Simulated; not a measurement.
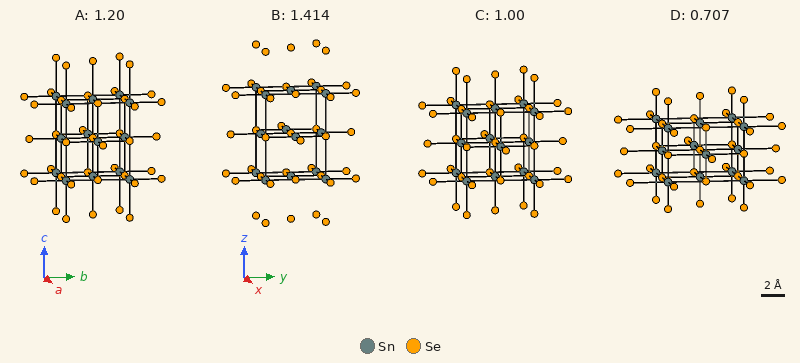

A crystal of SnSe (Fm-3m): the ratio of the cell's length along z to its lengths across, counted as 1 for the reference, is changed at fixed volume (a tetragonal or Bain path), with the atoms kept at their fractional coordinates. x, y and z are the Cartesian axes of the input. The picture is a ball-and-stick view of the conventional cell (4 times the calculation's cell), seen along the a axis, with a slight tilt. Lengths and directions refer to the drawn axes.

All numbers below come from DFT r2SCAN, scalar-relativistic, plane waves, PAW. Settings: plane-wave cutoff 500 eV; k-point mesh 12 × 12 × 12; occupations gaussian; smearing width 0.05 eV; no spin polarisation. Energies (free energies at the smearing named) are counted from the relaxed crystal.

> Rank the frames from lowest to highest energy.

Lowest first: C (the relative ratio 1.00, 0 meV/atom), A (the relative ratio 1.20, 181 meV/atom), B (the relative ratio 1.414, 542 meV/atom), D (the relative ratio 0.707, 987 meV/atom). Over the whole scan: the lowest computed point lies at the relative ratio 1.00 (0 meV/atom). The end points stand at 987 meV/atom (0.707) and 542 meV/atom (1.414). The distortion takes the space group from Fm-3m to I4/mmm. At the relative ratio 1.414 the cell of the drawing goes a 6.020 → 5.363 Å, b 6.020 → 5.363 Å, c 6.020 → 7.584 Å. The band gap on the mesh, 0.37 eV in the reference, closes at 0.707, 0.78, 0.85, 1.20, 1.414.

Time and hardware: 6 of the runs behind this (r2SCAN single point; inputs of 2 atoms) needed 11 to 23 s of wall time each (median 21 s), on one thread of Intel Xeon Platinum 8259CL (Skylake/Cascade Lake). Launch command: `dft run input.yaml --threads 1 --pin off --max-ram 2560MiB --backend cpu --events-out ev --progress --plain --runs-dir out`. The hosts were shared with other jobs. The program was a development build.
